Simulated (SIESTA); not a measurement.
**NiTe: 7 runs along one coordinate**

System: NiTe (P6₃/mmc, 4 atoms in the cell).
Method: Kohn-Sham DFT of a periodic cell, PBE, PseudoDojo 0.4 standard, converted to PSML, spin-polarised (SIESTA 5.4.2).

The 7 runs differ only in the geometry, by an even scaling of the cell at fixed fractional positions. The structure derives from an entry of the Crystallography Open Database.

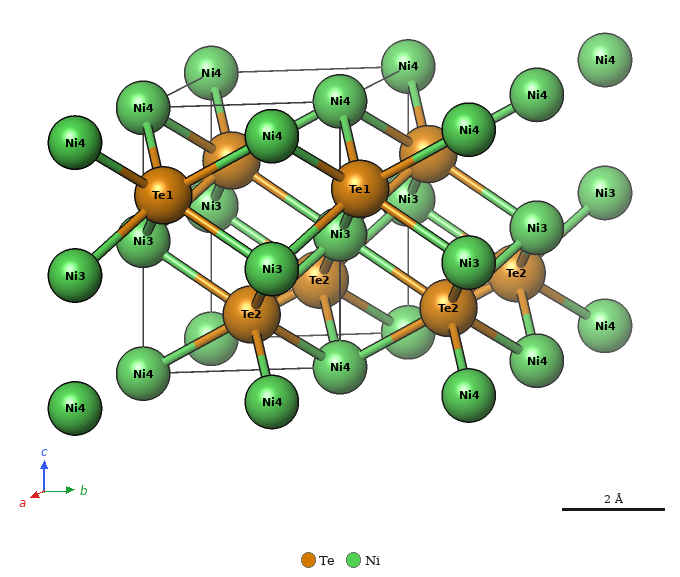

Figure 1. The structure of run 4 (ball-and-stick view of the cell of the calculation, repeated 2 × 2 × 1, seen at an oblique angle; atoms are numbered from 1 in the order of the input).

### Input of run 4
```
SystemName                      Imgreite
SystemLabel                     NiTe
NumberOfSpecies                 2
NumberOfAtoms                   4
%block ChemicalSpeciesLabel
  1  52 Te
  2  28 Ni
%endblock ChemicalSpeciesLabel

LatticeConstant                 1.0 Ang
%block LatticeVectors
     3.9570000000     0.0000000000     0.0000000000
    -1.9785000000     3.4268625228     0.0000000000
     0.0000000000     0.0000000000     5.3540000000
%endblock LatticeVectors
AtomicCoordinatesFormat         Ang
%block AtomicCoordinatesAndAtomicSpecies
     1.9785000002     1.1422875075     4.0155000000  1
    -0.0000000002     2.2845750153     1.3385000000  1
     0.0000000000     0.0000000000     2.6770000000  2
     0.0000000000     0.0000000000     0.0000000000  2
%endblock AtomicCoordinatesAndAtomicSpecies

%block kgrid.MonkhorstPack
    8   0   0  0.0
    0   8   0  0.0
    0   0   5  0.0
%endblock kgrid.MonkhorstPack
XC.Functional                   GGA
XC.Authors                      PBE
PAO.BasisSize                   DZP
PAO.EnergyShift                 0.002 Ry
Mesh.Cutoff                     800 Ry
Spin                            polarized
%block DM.InitSpin
    1   0.000
    2   0.000
    3   1.000
    4   1.000
%endblock DM.InitSpin
OccupationFunction              FD
ElectronicTemperature           0.05 eV
MaxSCFIterations                200
SCF.MustConverge                false
SCF.Mixer.Method                Pulay
SCF.Mixer.Weight                0.1
SCF.Mixer.History               10
SCF.DM.Tolerance                5.0e-05
SCF.H.Tolerance                 1.0e-03 eV
WriteForces                     true
Charge.Mulliken                 end
```

Command:
```bash
siesta < NiTe.fdf > NiTe.out 2>&1
```

Run 2 differs from it as follows:
```diff
-     3.9570000000     0.0000000000     0.0000000000
-    -1.9785000000     3.4268625228     0.0000000000
-     0.0000000000     0.0000000000     5.3540000000
+     3.9035204713     0.0000000000     0.0000000000
+    -1.9517602356     3.3805478923     0.0000000000
+     0.0000000000     0.0000000000     5.2816397784
-     1.9785000002     1.1422875075     4.0155000000  1
-    -0.0000000002     2.2845750153     1.3385000000  1
-     0.0000000000     0.0000000000     2.6770000000  2
+     1.9517602359     1.1268492973     3.9612298338  1
+    -0.0000000002     2.2536985950     1.3204099446  1
+     0.0000000000     0.0000000000     2.6408198892  2
```

### Results, with one run withheld

| run | volume per atom (Å³) | free energy per atom, from the lowest run given (meV) | pressure (GPa) |
| --- | --- | --- | --- |
| 1 | 17.061 | 90.60 | 15.88 |
| 2 | 17.424 | ? | ? |
| 3 | 17.787 | 35.48 | 8.78 |
| 4 | 18.150 | 18.41 | 6.38 |
| 5 | 18.513 | 6.58 | 3.99 |
| 6 | 18.876 | 0.63 | 1.33 |
| 7 | 19.239 | 0.00 | −0.61 |

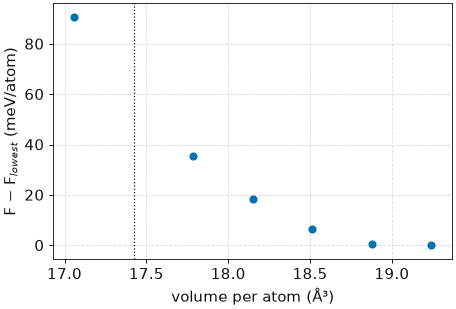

Figure 2. Free energy per atom of the runs given; the dotted line marks run 2.

What should run 2 give?

A cubic polynomial in V^(−2/3) (the Birch–Murnaghan form), fitted to the 6 runs given, misses them by at most 0.26 meV per atom. With x = V^(−2/3) − 0.14428 Å⁻², it reads F = 14.508 + 6706.9 x + 7.4479e+05 x² − 2.8346e+06 x³ (meV per atom). At run 2 it gives 59.62 meV per atom, and the run itself gives 58.90. The slope of the fit gives a pressure −dF/dV of 12.08 GPa there, and the run prints 12.10 GPa. The fit has its minimum at 19.113 Å³ per atom, where V d²F/dV² gives 114 GPa. Cell shape and fractional positions are held, so this is the stiffness under even scaling; the relaxed bulk modulus wasn't computed.

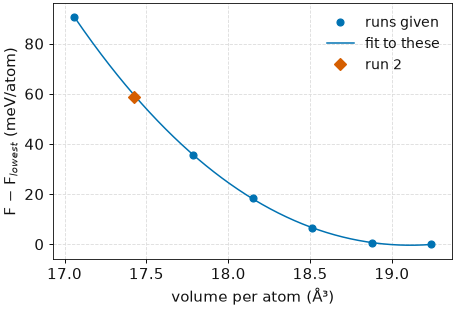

Figure 3. The fit and the withheld run.

### Some lines of the output (run 2)
```
[...]
outcell: Cell volume (Ang**3)        :     69.6967
stepf: Fermi-Dirac step function
siesta: Etot    =    -14836.702238
siesta: FreeEng =    -14836.721917
        iscf     Eharris(eV)        E_KS(eV)     FreeEng(eV)     dDmax    Ef(eV) dHmax(eV)
siesta: E_KS(eV) =           -14837.0136
siesta: E_KS - E_eggbox =    -14837.0136
siesta: Etot    =    -14837.013645
siesta: FreeEng =    -14837.038216
siesta:         Fermi =      -3.954749
siesta: Cell volume =         69.696719 Ang**3
    Orbital volume contribution        =           3.689930 eV
```

Notes: Points of doubt noted for this run: mulliken charges of long orbitals. With a small basis of atomic orbitals these values can differ much from converged plane-wave results.

Cost: 7 timed runs behind this (PBE single point; inputs of 4 atoms) took 4.4 to 5.5 min of wall time each (median 4.6 min), on one thread of Intel Xeon Platinum 8259CL (Skylake/Cascade Lake). Launch command of the longest: `siesta NiTe.fdf > NiTe.out 2>&1`. The hosts were shared with other jobs.
